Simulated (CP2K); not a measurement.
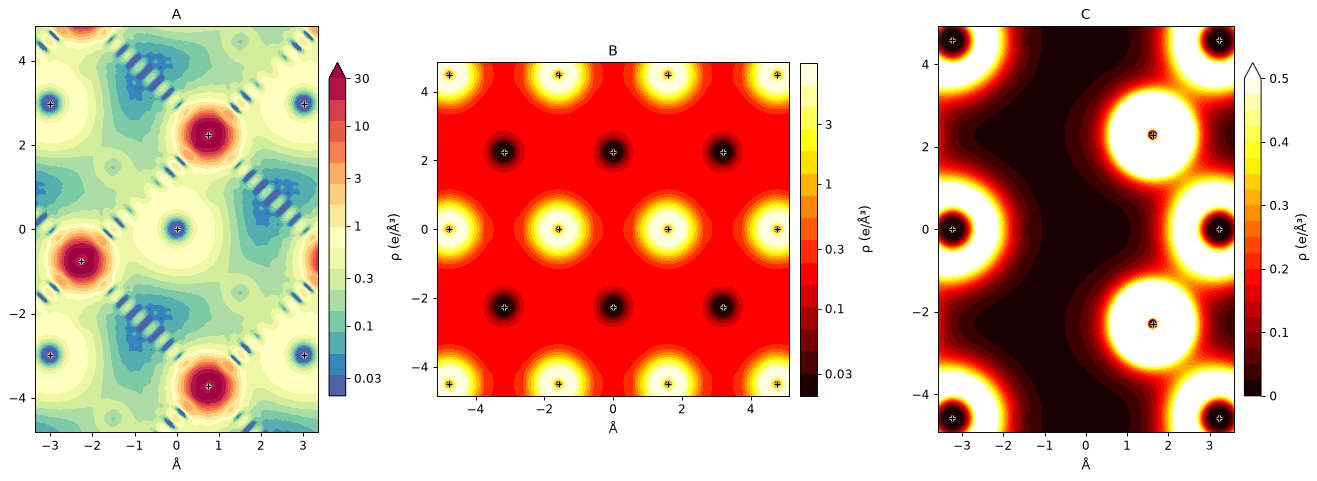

The valence electron density of 3 systems, each on a plane through atoms (crosses mark nuclei in the plane).

Method: Kohn-Sham DFT of a periodic cell, PBE, GTH-PBE with UZH-TZVP basis in CP2K.

System 1: TiAl, the (011̄) plane of the conventional cell. Space group Pm-3m; a cell that goes back to a database of computed crystals (as listed there, or changed since), not necessarily the ambient phase.

```
Ti Al
1.0
     3.17906    0.00000    0.00000
     0.00000    3.17906    0.00000
     0.00000    0.00000    3.17906
Ti Al
1 1
Cartesian
  0.0000 0.0000 0.0000
  1.5895 1.5895 1.5895
```

System 2: Ni$_{3}$Se$_{2}$, the (011̄) plane of the conventional cell. Space group R32; not relaxed (largest force 0.6 eV/Å); computed pressure about 4 GPa in this cell; spin-polarised, but the moments vanished.

System 3: AgI, the (011̄) plane of the conventional cell. Space group F-43m; computed pressure about 3 GPa in this cell.

Q: Which map belongs to which system?

A: Panel A is system 2, Ni$_{3}$Se$_{2}$: the plane holds Se and Ni. Ni–Se (2.38 Å): the density is about 0.48 e/Å³ at the midpoint. Panel B is system 1, TiAl: the plane holds Ti and Al. Ti–Al (2.75 Å): the density is about 0.2 e/Å³ at the midpoint. Panel C is system 3, AgI: the plane holds I and Ag. Ag–I (2.80 Å): ρ at the midpoint is about 0.32 e/Å³.

Run times: 3 timed runs behind this (PBE single point; inputs of 2 to 5 atoms) took 44 s to 6.4 min of wall time each, on one thread of Arm Neoverse V1 or Intel Xeon Platinum 8375C (Ice Lake). Launch command of the longest: `OMP_NUM_THREADS=1 cp2k.psmp -i ni3se2_scf.inp -o ni3se2_scf.out`. The hosts were shared with other jobs, which can slow a run.
